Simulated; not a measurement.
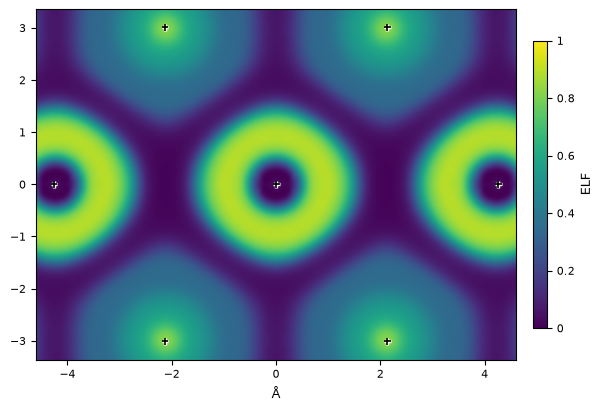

The electron localisation function on a plane through atoms (crosses mark nuclei in the plane).

The calculation used DFT LDA, scalar-relativistic, plane waves, PAW.

Candidates:
A. CsAu, a = 4.26 Å, b = 4.26 Å, c = 4.26 Å, α = 90.00°, β = 90.00°, γ = 90.00°. Space group Pm-3m; computed pressure about −2 GPa in this cell.
B. CuAu$_{3}$, a = 3.94 Å, b = 3.94 Å, c = 3.94 Å, α = 90.00°, β = 90.00°, γ = 90.00°. Space group Pm-3m; computed without spin polarisation.

Which candidate gave the map?

Candidate A: CsAu on the (011) plane of the conventional cell, which holds Cs and Au. Cs–Au (3.69 Å): the ELF is about 0.05 at the midpoint (no shared electron pair shows on this line).

Time and hardware: of two timed runs behind this, the shorter needed 3.9 s of wall time and the longer 49 s, on one thread of Arm Neoverse V1 or Arm Neoverse V2. Shared hosts; development build.
